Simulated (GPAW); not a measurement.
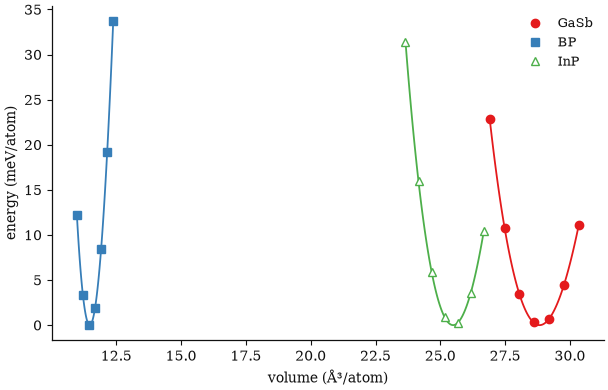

The picture above shows the energy against volume, with one curve for each compound, for BP, GaSb and InP (all in space group F-43m (No. 216)).

Method: PAW DFT in plane waves, on a grid or in atomic orbitals, no spin polarisation; energies at scaled volumes of the given cell, shape and fractions fixed, counted from the fit's minimum, third-order Birch-Murnaghan fit (GPAW 26.7.0). Level: PBE with D3(BJ).

- occupations: Fermi–Dirac
- smearing width: 0.05 eV
- potentials: GPAW PAW data sets (gpaw data 1.2.1)

Settings that differ: GaSb: wave cutoff 600 eV, k mesh 6×6×6; BP: wave cutoff 800 eV, k mesh 10×10×10; InP: wave cutoff 600 eV, k mesh 6×6×6.

Tabulate the plotted points.

GaSb:
```csv
volume (Å³/atom),energy (meV/atom)
26.91,22.83
27.48,10.73
28.05,3.43
28.62,0.29
29.20,0.71
29.77,4.40
30.34,11.14
```

BP:
```csv
volume (Å³/atom),energy (meV/atom)
10.98,12.19
11.21,3.29
11.45,0.03
11.68,1.91
11.92,8.43
12.15,19.16
12.38,33.71
```

InP:
```csv
volume (Å³/atom),energy (meV/atom)
23.66,31.42
24.16,15.93
24.66,5.93
25.17,0.88
25.67,0.25
26.17,3.56
26.68,10.39
```

Time and hardware: 3 timed runs behind this (PBE+D3(BJ) equation of state; inputs of 2 atoms) took 49 to 91 s of wall time each, on one thread of various Arm Neoverse and Intel Xeon processors. The hosts were shared, so the times are rough.
